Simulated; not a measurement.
**Yb: density, localisation and related maps**

The calculation's input:

```
crystal:
  lattice:
    - [-2.151483, 2.151483, 2.151483]
    - [2.151483, -2.151483, 2.151483]
    - [2.151483, 2.151483, -2.151483]
  atoms:
    - { symbol: Yb, position: [0.0, 0.0, 0.0], spin: 1.0, spin_axis: [0.0, 0.0, 1.0] }
hamiltonian:
  xc: rpbe
  pseudopotentials: { kind: nc, accuracy: lanthanide_3plus }
magnetization:
  noncollinear: true
  spin_orbit: false
kpoints:
  mp_grid: { grid: [9, 9, 9] }
scf:
  occupations: { method: fermi_dirac, width: 0.025 }
output:
  forces: true
  stress: true
  eigenvalues: true
  write_density: true
  write_potential: true
  elf: true
  volumetric_format: npy
```

Launched as:

```sh
dft run input.yaml --threads 1 --pin off --max-ram 2560MiB --backend cpu --events-out ev --progress --plain --runs-dir out
```

Below, planes, directions and counts refer to the conventional cell (a = 4.30 Å, b = 4.30 Å, c = 4.30 Å, α = 90.00°, β = 90.00°, γ = 90.00°).

Space group Im-3m; a cell that goes back to a database of computed crystals (as listed there, or changed since), not necessarily the ambient phase; computed pressure about −7 GPa in this cell; no Hubbard U on the f states and no spin–orbit coupling; the program warned that a starting moment wasn't kept.

Method: Kohn-Sham DFT of a periodic cell, RPBE, PseudoDojo 3+ lanthanides.

The density is the valence pseudo-density of a pseudopotential calculation; it isn't the true density close to the nuclei.

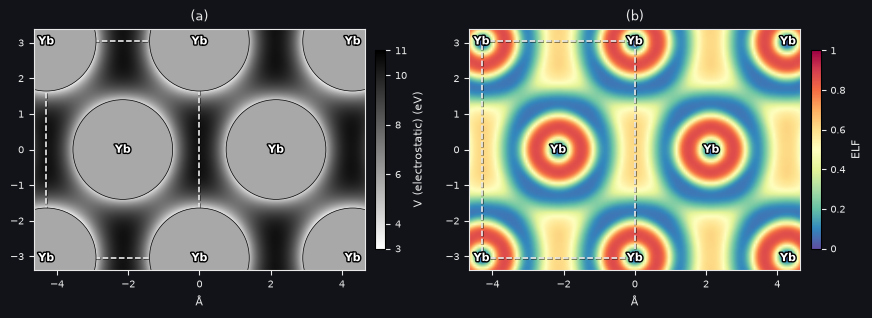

Figure 1. (a) electrostatic potential energy of an electron; (b) ELF on the (101) plane of the conventional cell. Grey discs cover the atomic cores in the potential map.

Question: Interpret the plot.

Answer: The plane passes through Yb nuclei. Yb–Yb (3.73 Å): the ELF is about 0.25 at the midpoint: no shared electron pair shows on this line. The features right at Yb lie inside the core regions, where the map follows smoothed inner orbitals and isn't to be read closely. Outside the cores the potential energy rises away from the atoms and is highest about 2.2 Å from the nearest atoms; its zero is arbitrary.

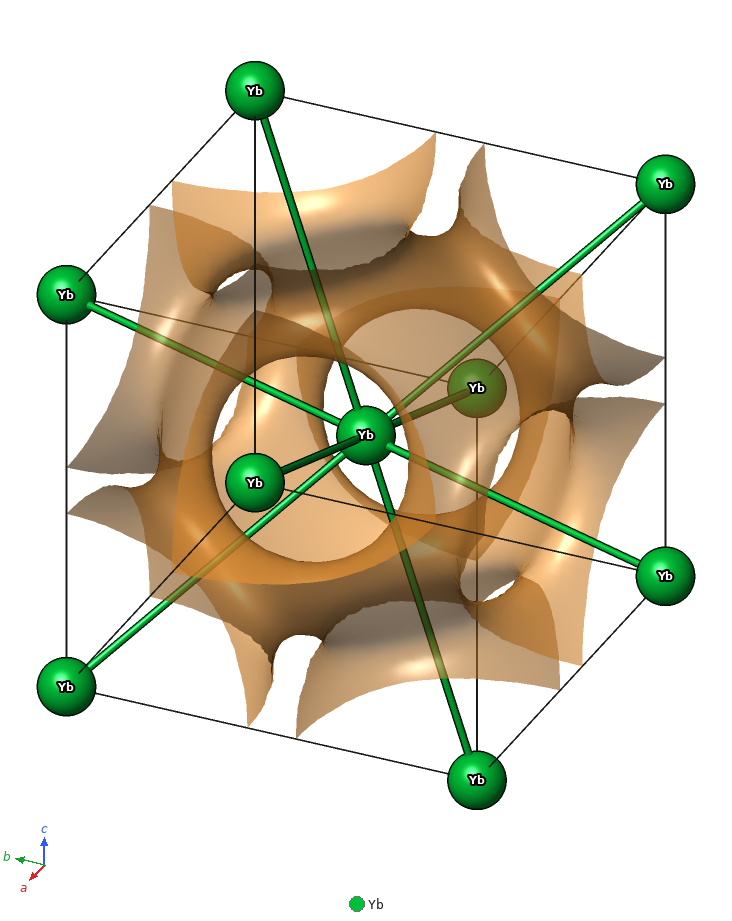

Figure 2. Isosurface of the electron localisation function at 0.55 (orange), seen at an oblique angle. Core shells and regions of very low density are left out. Sticks mark near contacts.

Question: Where are the electrons localised?

Answer: The ELF exceeds this value in one network that runs through the whole crystal, counted in one cell of 2 atoms. Any copies at cell faces, edges or corners count once. There are no localised bonds or lone pairs at this value.

Question: Metal or insulator at this level of theory?

Answer: It is gapless in this calculation (a metal or semimetal).

The RPBE single point behind this took 17 s of wall time on one thread of Arm Neoverse V2, with a peak memory of 0.38 GiB. The host was shared, so the time is rough. The program was a development build.
